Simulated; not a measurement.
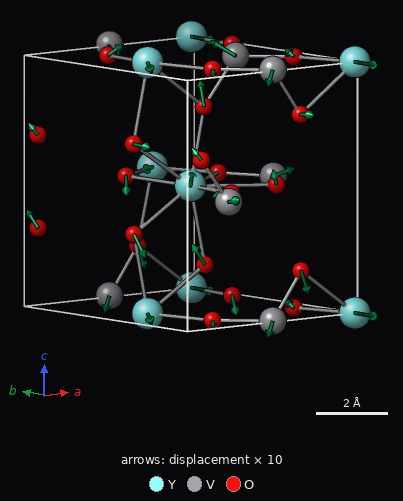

This is a relaxation of solid YVO4 (set up in P1). The starting structure is drawn; green arrows show the displacements, magnified 10 times.

A ball-and-stick model of the cell of the calculation, seen from a free direction.

Theory: DFT PBE, scalar-relativistic, plane waves, PAW. Settings: plane-wave cutoff 420 eV; k-point mesh 2 × 2 × 2; occupations gaussian; smearing width 0.02 eV; mesh shifted by (0.5, 0.5, 0.5); no spin polarisation; atoms relaxed in a fixed cell; force threshold 0.03 eV/Å; at most 25 steps.

### What happened in the run?

The atom that moves furthest is a V atom (0.10 Å roughly along [−1 3 1]). By element the largest moves are V 0.10 Å, Y 0.10 Å, O 0.08 Å. The cell doesn't change. Some distances before and after: O–V 1.851 → 1.719 Å, O–Y 2.572 → 2.448 Å, O–V 1.601 → 1.719 Å, V–Y 3.269 → 3.157 Å. Bond angles that change, for instance: Y–O–V 146.1° → 152.3°, O–V–O 108.0° → 114.1°, Y–O–Y 105.7° → 110.8°. The space group (tolerance 0.01 Å) goes from P1 (No. 1) to I4_1/amd (No. 141). The energy falls by 43.9 meV per atom in 3 accepted moves (4 points after the start). Largest force component: 3.9 eV/Å at the start, 0.0018 eV/Å at the end. 1 step only repeated the SCF at the same geometry.

Run time: the PBE relaxation behind this (24 atoms in its input) needed 14 s of wall time on 8 threads of AMD EPYC 7B13 (Zen 3), with a peak memory of 1.1 GiB. Launch command: `dft run input.yaml --threads 8 --pin off --max-ram 14336MiB --backend cpu --events-out ev --progress --plain --runs-dir out`. The host was shared with other jobs. The program was a development build.
